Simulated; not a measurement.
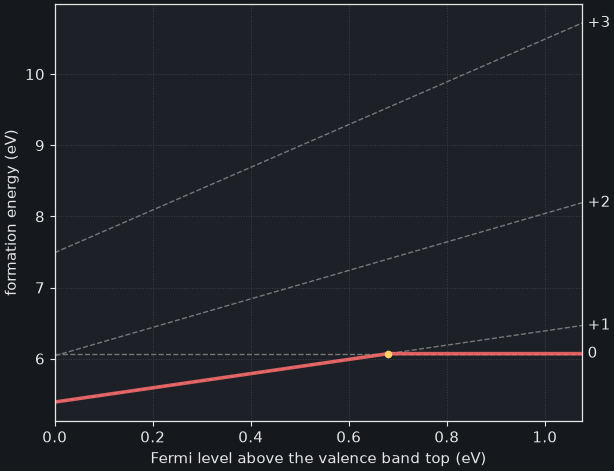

How it was computed, with an electronic-structure code: charge states of a point defect in a periodic supercell, each relaxed, energies over the elements' standard states with the Fermi level at the host's valence band top, point-charge and potential alignment terms added, no band filling term, levels over that top; plane waves with PAW datasets; energies extrapolated to zero smearing. Level: PBE, allowed.

```csv
setting,value
host atoms in supercell,48
wave cutoff,420 eV
k mesh,2×2×2
occupations,Gaussian
smearing width,0.01 eV
k shift,"(0.5, 0.5, 0.5) (mesh steps)"
start displacement,0 Å
defect kind,interstitial
removed element,none
added element,B
defect place,"(0, 0, 0.1667) (fraction of the host cell vector)"
host gap,1.076 eV
static dielectric xx yy zz,"(9.03, 9.03, 9.56)"
```

Cell as given: a = 3.200 Å, b = 3.200 Å, c = 5.306 Å, α = 90.00°, β = 90.00°, γ = 120.00°; 4 atoms.

Formation energy of each charge state against the Fermi level for interstitial (added B) in BP. The thick line follows the lowest charge state; the axis spans the host's computed gap.

The stable charge changes at 0.68 eV (+1/0) above the valence band top. Of the charges run, the lowest is +1 at the valence band top, +1 at mid-gap and 0 at the conduction band bottom, 1.08 eV higher. With the Fermi level at mid-gap the formation energy is 5.9 eV against the elements' standard states.

Note: a crossing between the sampled k points may be missed; charged cell in a neutralising background; coarse k mesh; fractional moment from partly filled bands; narrow smearing for a metal; potential alignment in doubt; small supercell; symmetry that the supercell leaves at the site kept.

Wall-clock times: PBE single point (48 atoms), 6.1 s on 4 threads of Arm Neoverse V1; PBE relaxation (4 runs, 49 atoms), 38 s to 2.4 min each on 4 threads of Intel Xeon Platinum 8259CL (Skylake/Cascade Lake). Launch command of the longest: `dft run input.yaml --threads 4 --pin off --max-ram 10240MiB --backend cpu --events-out ev --progress --plain --runs-dir out`. This isn't a like-for-like benchmark. The machines were shared, so the times are rough. The program was a development build.
